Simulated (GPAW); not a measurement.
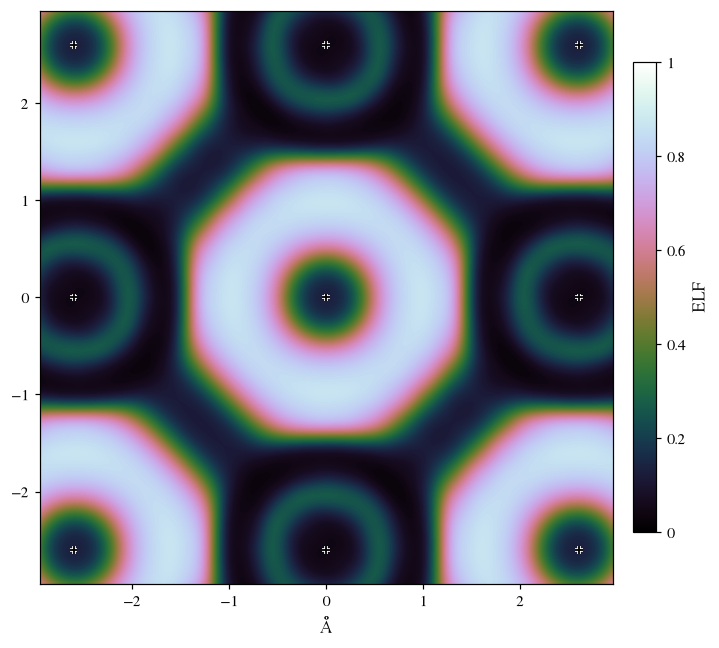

The electron localisation function on a plane through atoms (crosses mark nuclei in the plane).

Level of theory: GPAW, Kohn-Sham DFT of a periodic cell, PBEsol, PAW data sets made by gpaw-setup for the functional.

Candidates:
A. Ga, a = 2.78 Å, b = 3.28 Å, c = 4.21 Å, α = 90.00°, β = 108.61°, γ = 90.00°. Space group P2₁/m; a structure from a database of computed crystals, not necessarily the ambient phase.
B. Ti₃Sn, a = 4.16 Å, b = 4.16 Å, c = 4.16 Å, α = 90.00°, β = 90.00°, γ = 90.00°. Space group Pm-3m; a structure from a database of computed crystals, not necessarily the ambient phase; computed pressure about −4 GPa in this cell.
C. MgS, a = 5.20 Å, b = 5.20 Å, c = 5.20 Å, α = 90.00°, β = 90.00°, γ = 90.00°. Space group Fm-3m.

> Which system is this?

Candidate C: MgS on the (010) plane of the conventional cell, which holds S and Mg. Mg–S (2.60 Å): the ELF peaks at about 0.85 in the valence shell of S, 1.0 Å from its nucleus, and falls to about 0.05 next to Mg (an ionic contact with no shared pair).

Cost: 3 timed runs behind this (PBEsol single point; inputs of 2 to 4 atoms) took 16 to 71 s of wall time each, on one thread of Arm Neoverse N1 or Arm Neoverse V2. The hosts were shared with other jobs.
